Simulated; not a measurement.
## Geometry relaxation, with input and output: BN

The run: geometry relaxation of BN (P1, 2 atoms in the cell). Method and program: DFT PBE, scalar-relativistic, plane waves, PAW, no spin polarisation.

The structure derives from a Materials Project entry. The run did not end well. It belongs to a series of runs on one base structure; here: input fault: a relaxation cut at too few steps. Figures and captions count atoms from 1; the log counts them from 0 in places.

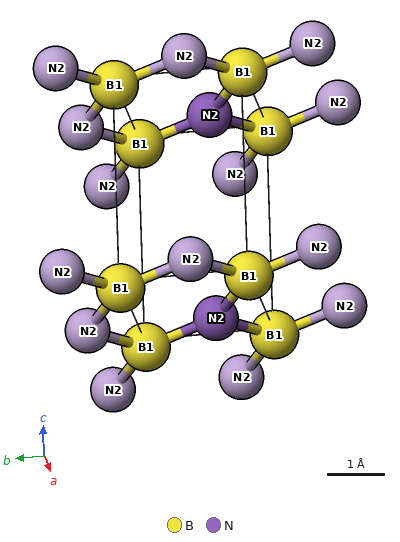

The starting structure (ball-and-stick view of the cell of the calculation, set on other vectors, seen at an oblique angle; neighbours outside the cell are drawn fainter; atoms are numbered from 1 in the order of the input). Near neighbours in the crystal (not all of them lie inside the picture): B has 3 N at 1.33 to 1.51 Å; N has 3 B at 1.33 to 1.51 Å.

Input file
```yaml
crystal:
  lattice:
    - [0.0, 3.49531583, 2.16609124]
    - [1.2516321, 0.0, 2.16609124]
    - [1.2516321, 3.49531583, 0.0]
  atoms:
    - { symbol: B, position: [-0.0206537602, 0.0576969696, 0.9956873385] }
    - { symbol: "N", position: [0.6024785171, 0.7440834184, 0.3921527808] }
basis:
  ecutwfc: 420
kpoints:
  mp_grid: { grid: [10, 10, 10] }
hamiltonian:
  xc: pbe
scf:
  occupations: { method: gaussian, width: 0.02 }
output:
  forces: true
  stress: true
  eigenvalues: true
relax:
  adjacent_minimum: "off"
  f_tol: 0.005
  max_steps: 2
  cell: { stress_tol: 0.05 }
```

Run on 1 thread of Arm Neoverse V1, 24 GiB of memory available, shared host.

Command:
```bash
dft run input.yaml --threads 1 --pin off --max-ram 2560MiB --backend cpu --events-out ev --progress --plain --runs-dir out
```

What the program printed
```
Engine: dft, aarch64-unknown-linux-gnu
Pseudopotentials: kind: paw
Pseudopotential: B, paw, valence charge 3, recommended cutoff 420 eV (normal), B.paw
Pseudopotential: N, paw, valence charge 5, recommended cutoff 420 eV (normal), N.paw
Functional definition: PBE
  parameter kappa = 0.804
  parameter beta = 0.06672455060314922
  exchange = pbe_x(kappa = kappa, mu = beta*pi^2/3)
  correlation = pbe_c(beta = beta)
Crystal: 2 atoms, lattice volume = 18.953 Å³
Basis set: ecut = 420 eV, 365 PW (Γ), exchange–correlation on 60×36×50 points (8 copies of the dense FFT grid, shifted against one another)
Bands: 8, of which v1, the nominal top of the filled ones, is band 4 counted from 1 (3 counted from 0)
Symmetry: 1 space group operations
Space group: P1 (ITA 1), of the structure as read, at distance tolerance 2.7e-5 Å
k-points: 504 of 1000 (time reversal used)
Non-local potential: B, projectors of the file, l = 0: 2, l = 1: 2, l = 2: 1
Non-local potential: N, projectors of the file, l = 0: 2, l = 1: 2, l = 2: 1
PAW form: soft (Blöchl's): semilocal exchange-correlation on the pseudo side does not see the compensation charge
PAW one-centre angular grid: B, 110 points (default); XC on 64 Gauss nodes
PAW one-centre angular grid: N, 110 points (default); XC on 64 Gauss nodes
Initial density: superposition of atomic densities (neutral atoms: chi_scale 0, normalization atom), corrected by the library's trained network
Initial wavefunctions: pseudopotential atomic-orbital guess
Functional: x = pbe(κ = 0.804, μ = 0.2195149727645171), c = pbe(β = 0.06672455060314922)
SCF iter   1: F=—  HF=-542.071487 eV  |F-HF|=—  |Δ(HF+E_count)|=         —  Δρ=2.10e-3  dr2=2.30e-4  ethr=1.77e-3  ⟨swp⟩=4.9  Hψ=27463  notcnv=0
preconditioner: auto → none  [insulator: Δε(μ)=3.892 eV  Ē_g=18.379 eV  σ=0.020 eV  W_gap=1.00  n_scr=2 (ndim 8)  ℏωp=24.1 eV  f_vac=0.045  D(μ)=0.00/eV (n_scr^D=0)  ε∞_Penn≈2.7]
SCF iter   2: F=—  HF=-542.072687 eV  |F-HF|=—  |Δ(HF+E_count)|=   1.20e-3  Δρ=1.04e-3  dr2=4.88e-5  ethr=2.88e-6  ⟨swp⟩=2.0  Hψ=12094  notcnv=0
SCF iter   3: F=—  HF=-542.072978 eV  |F-HF|=—  |Δ(HF+E_count)|=   2.91e-4  Δρ=1.71e-4  dr2=2.48e-6  ethr=6.10e-7  ⟨swp⟩=2.0  Hψ=7602  notcnv=0
SCF iter   4: F=—  HF=-542.072983 eV  |F-HF|=—  |Δ(HF+E_count)|=   4.67e-6  Δρ=6.19e-5  dr2=3.60e-7  ethr=3.11e-8  ⟨swp⟩=2.3  Hψ=5965  notcnv=0
iter 5 did not close the SCF: its close was put off for the readings that it lacked (scf_convergence_deferred on its scf_iter line)
SCF iter   5: F=-542.072983 eV  HF=-542.072983 eV  |F-HF|=1.24e-8  |Δ(HF+E_count)|=   1.86e-8  Δρ=2.66e-5  dr2=5.51e-8  ethr=4.51e-9  ⟨swp⟩=2.8  Hψ=6498  notcnv=0
SCF iter   6: F=-542.072983 eV  HF=-542.072983 eV  |F-HF|=4.60e-10  |Δ(HF+E_count)|=   2.45e-8  Δρ=2.11e-6  dr2=5.87e-10  ethr=6.89e-10  ⟨swp⟩=2.3  Hψ=14723  notcnv=0
SCF 1 converged in 6 iterations: F = -542.072983 eV  dr2 = 5.87e-10
  greatest PAW one-centre occupation: 0.801 electrons in one spin orbital (limit 2), on the N atom at site 1 (counted from 0), in its partial waves of l = 0
relax step   1: F+E_penalty+E_count = -542.07298266 eV  Δ(F+E_penalty+E_count) = +0.000e0 eV  max|allowed force component| = 5.046e0 eV/Å  Δτ_max = 0.0000 Å  P = +8.412 GPa  Ω = 18.953 Å³  (6 SCF iters, dr2 threshold 1.00e-7 eV, accepted)
Crystal: 2 atoms, lattice volume = 19.744 Å³
Basis set: ecut = 420 eV, 383 PW (Γ), exchange–correlation on 60×36×50 points (8 copies of the dense FFT grid, shifted against one another)
Initial density: handed on by an earlier stage of this run
Initial wavefunctions: those handed on with the density
iter 1 solved again at ethr=5.52e-4 eV; its pass at ethr=3.10e-3 eV (dr2=4.42e-2 eV) is discarded
SCF iter   1: F=—  HF=-542.326131 eV  |F-HF|=—  |Δ(HF+E_count)|=         —  Δρ=1.58e-2  dr2=4.30e-2  ethr=5.52e-4  ⟨swp⟩=1.0  Hψ=40027  notcnv=0
preconditioner: auto → none  [insulator: Δε(μ)=4.049 eV  Ē_g=18.086 eV  σ=0.020 eV  W_gap=1.00  n_scr=2 (ndim 8)  ℏωp=23.6 eV  f_vac=0.105  D(μ)=0.00/eV (n_scr^D=0)  ε∞_Penn≈2.7]
SCF iter   2: F=—  HF=-542.311345 eV  |F-HF|=—  |Δ(HF+E_count)|=   1.48e-2  Δρ=5.68e-3  dr2=3.63e-3  ethr=5.38e-4  ⟨swp⟩=3.0  Hψ=7905  notcnv=0
SCF iter   3: F=—  HF=-542.310831 eV  |F-HF|=—  |Δ(HF+E_count)|=   5.15e-4  Δρ=2.02e-3  dr2=6.06e-4  ethr=4.53e-5  ⟨swp⟩=2.2  Hψ=7645  notcnv=0
SCF iter   4: F=—  HF=-542.310779 eV  |F-HF|=—  |Δ(HF+E_count)|=   5.14e-5  Δρ=6.56e-4  dr2=2.81e-5  ethr=7.58e-6  ⟨swp⟩=2.6  Hψ=6883  notcnv=0
SCF iter   5: F=—  HF=-542.310805 eV  |F-HF|=—  |Δ(HF+E_count)|=   2.59e-5  Δρ=1.01e-4  dr2=9.90e-7  ethr=3.51e-7  ⟨swp⟩=2.3  Hψ=5861  notcnv=0
SCF iter   6: F=—  HF=-542.310806 eV  |F-HF|=—  |Δ(HF+E_count)|=   6.88e-7  Δρ=1.17e-5  dr2=1.23e-8  ethr=1.24e-8  ⟨swp⟩=2.9  Hψ=6166  notcnv=0
SCF iter   7: F=—  HF=-542.310806 eV  |F-HF|=—  |Δ(HF+E_count)|=   1.75e-8  Δρ=1.78e-6  dr2=2.42e-10  ethr=1.53e-10  ⟨swp⟩=2.7  Hψ=6025  notcnv=0
SCF iter   8: F=-542.310806 eV  HF=-542.310806 eV  |F-HF|=7.96e-13  |Δ(HF+E_count)|=  3.76e-10  Δρ=9.42e-8  dr2=1.26e-12  ethr=1.00e-12  ⟨swp⟩=6.2  Hψ=16642  notcnv=0
SCF 2 converged in 8 iterations: F = -542.310806 eV  dr2 = 1.26e-12
  greatest PAW one-centre occupation: 0.796 electrons in one spin orbital (limit 2), on the N atom at site 1 (counted from 0), in its partial waves of l = 0
relax step   2: F+E_penalty+E_count = -542.31080596 eV  Δ(F+E_penalty+E_count) = -2.378e-1 eV  max|allowed force component| = 2.643e0 eV/Å  Δτ_max = 0.0540 Å  P = -0.329 GPa  Ω = 19.744 Å³  energy of the carried Pulay correction = -2.875e-3 eV  (8 SCF iters, accepted)
```

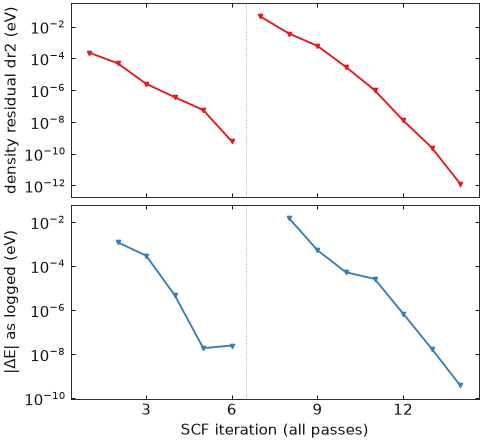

Convergence of the self-consistent field: density residual dr2 and size of the energy change against the SCF iteration. The dotted lines part the SCF passes of the relaxation: geometry steps, rejected trials and re-solves on a re-selected basis. The passes take 6 and 8 iterations.

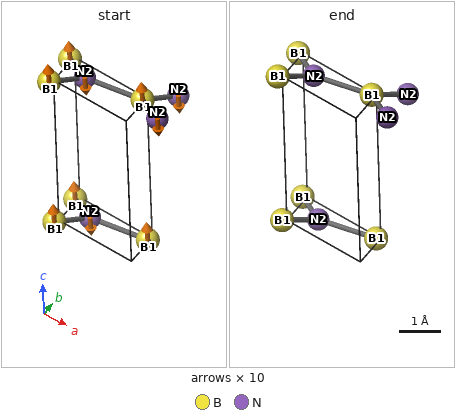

Before (left) and after (right) the relaxation, at one scale (ball-and-stick view of the reduced cell, seen slightly off an axis). The orange arrows give the displacements (without the part carried along by the change of the cell), magnified 10 times. The relaxation stopped without meeting its thresholds, so the last structure isn't shown to be converged. The largest moves relative to the cell, 0.055 Å, are those of B1 and N2. By element the largest moves are B 0.055 Å, N 0.055 Å. Cell: a 2.502 → 2.537 Å (+1.4 %), b 2.502 → 2.513 Å (+0.5 %), c 3.713 → 3.800 Å (+2.3 %), α 99.7° → 99.2°, γ 120.0° → 120.3°. Volume +4.2 %. Distances before and after: B1–N2 1.331 → 1.383 Å. Among the angles that change: N2–B1–N2 112.2° → 116.3°, B1–N2–B1 112.2° → 116.3°. The space group stays P1 (No. 1). The energy falls by 0.238 eV per cell of the calculation in 1 geometry step. Largest force component: 5 eV/Å at the start, 2.6 eV/Å at the end. Pressure: 8.41 GPa at the start and −0.33 GPa at the end. (Atoms are counted from 1 in the order of the input.)

```
Step failed. What follows is not a result of the run: it is the report of the last solve that finished, which converged after 8 SCF iterations.
Free energy (F): -542.310806 eV
Harris-Foulkes:  -542.310806 eV  (|F-HF|=7.96e-13)
Internal energy: -542.310806 eV  (E = F + TS)
E sigma→0 (E₀):  -542.310806 eV
Fermi energy:    5.966145 eV
--- Per-component energies (eV) ---
  E_band       = -25.859980
  E_kinetic    = 182.557520
  E_local      = -385.533522  (includes V_loc(G=0)·N_el)
  E_nonlocal   = 57.696691
  E_hartree    = 128.110522
  E_xc         = -91.955435
  E_vxc        = -114.056536  (∫ρ·V_xc dr)
  E_paw        = -206.728429  (= ΣΔE_a)
  E_vpaw       = -22.745290  (= ΣTr[D̂ρ^β])
  E_aug_tail   = 0.000094  (compensation charges beyond the density's cutoff)
  E_ewald      = -226.458248
  E_smearing   = -0.000000  (= −TS)
  E_closure    = 0.000000  (closes the sum)
  Σ components = -542.310806   (vs F -542.310806, Δ=0.00e0)
--- Forces (eV/Å), atoms counted from 1 ---
  atom   1  B      2.64271270    -0.34001231    -1.34551339
  atom   2  N     -2.64271248     0.34001216     1.34551324
  max |Σ_I F_I| component: 2.18e-7 eV/Å
--- Stress (GPa, compression-positive) ---
        3.878357       0.563460      -9.762117
        0.563459       0.123284      -0.333953
       -9.762215      -0.333956      -6.698342
  P = ⅓ Tr σ = -0.8989 GPa (-8.989 kbar)
--- Band table (eV; the first three rows and the last of 504) ---
  k-point 0: bands = ["-13.7706", "-0.5354", "1.8245", "3.1901", "8.6886", "14.2292", "16.1721", "16.6362"]
  k-point 1: bands = ["-13.5778", "-0.3296", "1.1495", "2.7453", "9.1108", "15.1439", "15.7393", "15.9610"]
  k-point 2: bands = ["-13.0172", "-0.5129", "0.2966", "1.7847", "10.2060", "14.1439", "15.2173", "17.4822"]
  k-point 503: bands = ["-10.6770", "-4.8860", "-0.3534", "2.7606", "8.8641", "13.4479", "16.9885", "19.1344"]
End of that report.
Error: variable-cell relaxation did not converge after 2 steps: max|allowed force component| = 2.64e0 eV/Å (threshold 5.0e-3), largest principal stress residual = 1.19e1 GPa on the free part of the cell (threshold 5.0e-2). Raise `relax.max_steps` over both its present limit and 2, loosen the thresholds, or start from a cell closer to the target (`relax.cell.p_target` or `relax.cell.sigma_target`). Where this run's directory can be resumed (`checkpoint.write`), a resume goes on for up to `relax.max_steps` more
```

Trajectory as extended XYZ (Å, eV, eV/Å), 2 frames, from step=1 to step=2
```
2
Lattice="0.0000 3.4953 2.1661 1.2516 0.0000 2.1661 1.2516 3.4953 0.0000" Properties=species:S:1:pos:R:3:forces:R:3 step=1 energy=-542.07298 pressure_GPa=8.41
B     1.3184    3.4080    0.0802    5.0457   0.7889  -2.6767
N     1.4222    3.4766    2.9168   -5.0457  -0.7889   2.6767
2
Lattice="0.0114 3.5888 2.1946 1.2690 0.0026 2.1970 1.2565 3.5858 0.0114" Properties=species:S:1:pos:R:3:forces:R:3 step=2 energy=-542.31081 pressure_GPa=-0.33
B     1.3472    3.5449    0.0809    2.6427  -0.3400  -1.3455
N     1.4207    3.5218    2.9733   -2.6427   0.3400   1.3455
```

What the run reported

```csv
quantity,value
outcome,not converged
space group (tolerance 0.01 Å),P1 (1)
final cell,"a = 4.207 Å, b = 2.537 Å, c = 3.800 Å, α = 80.27°, β = 36.14°, γ = 63.00°"
wall time,28 s
peak memory,0.41 GiB
```

Diagnosis

The run did not converge: “variable-cell relaxation did not converge after 2 steps: max|allowed force component| = 2.64e0 eV/Å (threshold 5.0e-3), largest principal stress residual = 1.19e1 GPa on the free part of the cell (threshold 5.0e-2). Raise `relax.max_steps` over both its present limit and 2, loosen the thresholds, or start from a cell closer to the target (`relax.cell.p_target` or `relax.cell.sigma_target`) …” Its last values are not results.
